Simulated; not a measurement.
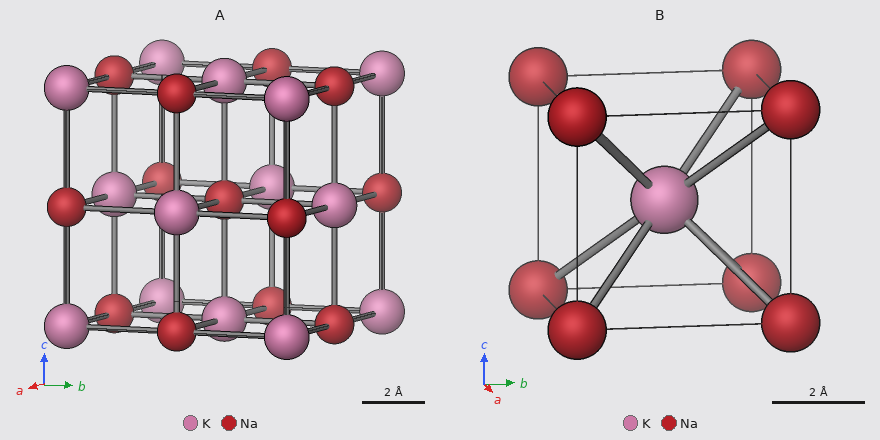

Two structures of KNa, each relaxed to rest (conventional cells in solid outline, small ones repeated, not to one scale). Method: DFT PBE, scalar-relativistic, plane waves, PAW, without spin polarisation.

Question: Which two forms are compared?

Answer: A: rock salt (NaCl type), Fm-3m. B: caesium chloride (CsCl, B2) type, Pm-3m.

Question: A or B: which is lower in energy?

Answer: B is lower, by 103 meV/atom at this level of theory (energies at zero smearing). Volumes: A 60.2, B 53.3 Å³/atom.

One or both may be structure types tried for this composition rather than known phases.

Run times: of two timed runs behind this (PBE cell relaxation), the shorter needed 13 s of wall time and the longer 25 s, on one thread of Arm Neoverse V1. Shared hosts; development build.
